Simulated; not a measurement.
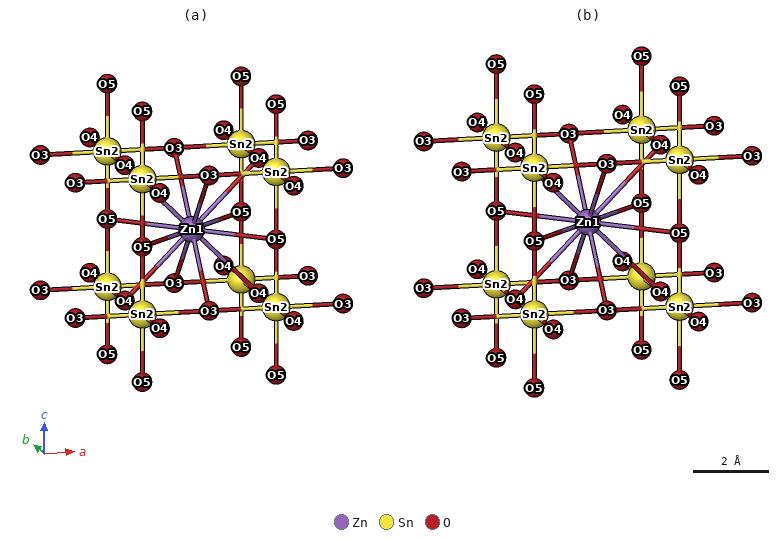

The structure of crystalline ZnSnO$_{3}$ (a generated structure, set up in Pm-3m) (coarse preliminary run) before (left) and after (right) a relaxation, at one scale.

A ball-and-stick model of the cell of the calculation, seen slightly off an axis.

Case: Ba → Zn on all its sites, cell and atoms relaxed.

Computed with DFT PBE, scalar-relativistic, plane waves, PAW. Set-up: plane-wave cutoff 420 eV; k-point mesh 6 × 6 × 6; occupations gaussian; smearing width 0.1 eV; no spin polarisation; cell and atoms relaxed; force threshold 0.05 eV/Å; at most 60 steps.

Summarise the run.

Answer. The atoms keep their places relative to the cell (all moves are under 0.005 Å). The drawn cell changes as follows: a = b = c 3.710 → 4.025 Å (+8.5 %); the volume changes by +27.6 %. Near-neighbour distances that change, for instance: Zn1–O3 2.624 → 2.846 Å, Sn2–O3 1.855 → 2.012 Å. The space group stays Pm-3m (No. 221). After 5 accepted moves (7 points after the start) the energy has fallen by 458 meV per atom. All forces vanish by symmetry, so only the cell relaxes. The pressure goes from 64.94 to 0.06 GPa. At 2 points the geometry stayed and the basis and grid were re-selected for the new cell (energy shift of 36.3 meV per atom at most each time). Cost: 20 s on 1 thread of Intel(R) Xeon(R) Platinum 8488C (Sapphire Rapids) (shared host), peak memory 0.43 GiB.
